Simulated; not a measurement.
System: Hg, space group I4/mmm (No. 139).

The given structure:
```
Hg
1.0
    -2.06969    2.06969    1.80226
     2.06969   -2.06969    1.80226
     2.06969    2.06969   -1.80226
Hg
1
Cartesian
  0.0000 0.0000 0.0000
```

Computed with an electronic-structure code: periodic Kohn-Sham DFT of a crystal at fixed atoms, scaled to the stated factor times the given cell; pressure positive in compression. Level: r2SCAN, no spin-orbit coupling.

method all-electron LAPW; relativity scalar; k mesh 13×13×13; occupations Fermi–Dirac; smearing width 0.08 eV; basis error target 0.5 (meV/atom); nucleus Gaussian.

V(given) is 30.88 Å³/atom.

Describe the result: the pressure against V/V(given). The V/V(given) takes the values 0.950, 0.975, 1.000, 1.025, 1.050.

The pressure falls from −1.095 GPa at V/V(given) 0.950 to −1.674 GPa at 1.050.

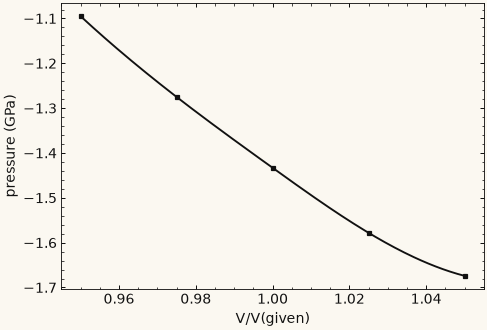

Note: no spin-orbit coupling on heavy atoms; the volumes run don't bracket the minimum of the energy, so any equilibrium value is extrapolated; the atomic fractions, and in a volume scan the shape, are frozen while scaling, which makes layered, chain and framework solids too stiff.

Run times: 5 timed runs behind this needed 18 to 24 s of wall time each (median 19 s), on one thread of Arm Neoverse V2. Launch command: `dft run input.yaml --threads 1 --pin off --max-ram 2048MiB --backend cpu --events-out ev --progress --plain --runs-dir out`. The hosts were shared, so the times are rough. The program was a development build.
